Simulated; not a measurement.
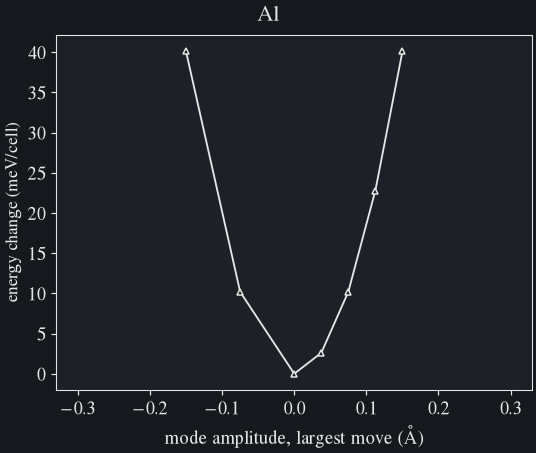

The picture above shows the energy change against mode amplitude for Al, space group Fm-3m (No. 225).

Structure:
```
CELL_PARAMETERS angstrom
0.00000 -2.02398 -2.02398
-2.02398 0.00000 -2.02398
2.02398 2.02398 -4.04796
ATOMIC_POSITIONS crystal
Al 0.50000 0.50000 0.50000
Al 0.00000 0.00000 0.00000
```

Displacement pattern for amplitude 1 (x, y, z for each atom, in the order of the cell):
```csv
atom,x,y,z
Al1,-0.41,-0.41,-0.82
Al2,0.41,0.41,0.82
```

Calculation: a normal mode of the cell frozen into a crystal at growing amplitude, by plane-wave density functional theory with PAW datasets, free energies less that of the undisturbed cell; scalar-relativistic. Level: PBEsol, no spin polarisation.

```tsv
setting	value
wave cutoff	420 eV
k mesh	18×18×20
occupations	Gaussian
smearing width	0.15 eV
k shift	(0, 0, 0) (mesh steps)
start	as given
```

The points at mode amplitude −0.225, −0.075, 0.15 and 0.3 follow from computed ones by symmetry.

The points at mode amplitude −0.3000 Å, −0.2250 Å, 0.1875 Å, 0.2250 Å, 0.2625 Å and 0.3000 Å are left out of the plot. What values does the calculation give there?

| mode amplitude, largest move (Å) | energy change (meV/cell) |
| --- | --- |
| −0.3000 | 149.4 |
| −0.2250 | 87.7 |
| 0.1875 | 61.9 |
| 0.2250 | 87.7 |
| 0.2625 | 117.0 |
| 0.3000 | 149.4 |

Caveats: reference crystal is not relaxed.

Run times: 9 of the runs behind this (PBEsol single point; inputs of 2 atoms) needed 13 to 18 s of wall time each (median 14 s), on 2 threads of Arm Neoverse V1. Launch command: `dft run input.yaml --threads 2 --pin off --max-ram 5120MiB --backend cpu --events-out ev --progress --plain --runs-dir out`. The hosts were shared, so the times are rough. The program was a development build.
